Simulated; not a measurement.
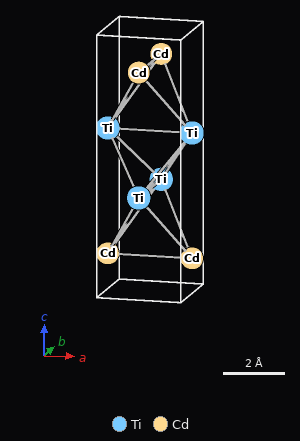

Phonons of solid TiCd, space group P4/nmm (No. 129), at the zone centre. A ball-and-stick model of the cell of the calculation, seen slightly off an axis.

These are results of DFT PBEsol, scalar-relativistic, plane waves, PAW, not measurements.

Input file:
```yaml
crystal:
  lattice:
    - [2.8676792323, 0.0, 0.0]
    - [0.0, 2.8676792323, 0.0]
    - [0.0, 0.0, 8.8611946164]
  atoms:
    - { symbol: Ti, position: [0.0, 0.5, 0.6106719384] }
    - { symbol: Ti, position: [0.5, 0.0, 0.3893280616] }
    - { symbol: Cd, position: [0.0, 0.5, 0.1332971776] }
    - { symbol: Cd, position: [0.5, 0.0, 0.8667028224] }
basis:
  ecutwfc: 420
kpoints:
  mp_grid: { grid: [14, 14, 6] }
hamiltonian:
  xc: pbesol
scf:
  occupations: { method: fermi_dirac, width: 0.15 }
output:
  eigenvalues: true
phonons:
  method: dfpt
  eigenvectors: true
```

Launched with:
```bash
dft run input.yaml --threads 1 --pin off --max-ram 3072MiB --backend cpu --events-out ev --progress --plain --runs-dir out
```

The frequencies depend somewhat on the k-mesh and the smearing.

> Which optical modes does it have, at what frequencies, and is it stable there?

The calculation's cell holds 4 atoms, so there are 9 optical modes, in 6 levels. The optical modes span 2E_g + E_u + 2A₁g + A₂u. No level is unstable.

| level | symmetry | frequency (cm⁻¹) | activity |
| --- | --- | --- | --- |
| 1 | E_g | 66 | Raman-active |
| 2 | E_u | 104 | infrared-active |
| 3 | A₁g | 122 | Raman-active |
| 4 | A₂u | 155 | infrared-active |
| 5 | E_g | 177 | Raman-active |
| 6 | A₁g | 267 | Raman-active |

The crystal is a metal, so free carriers screen the infrared response.

The modes drawn as arrows (one member of each degenerate set):

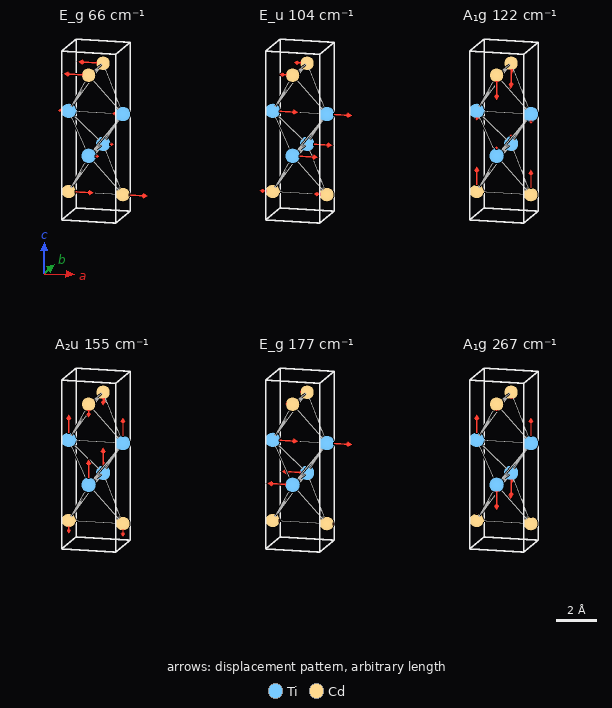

Cost: a run of the PBEsol phonon calculation behind this took 6.7 min of wall time on one thread of Arm Neoverse V1, with a peak memory of 2.1 GiB. The host was shared with other jobs. The program was a development build.
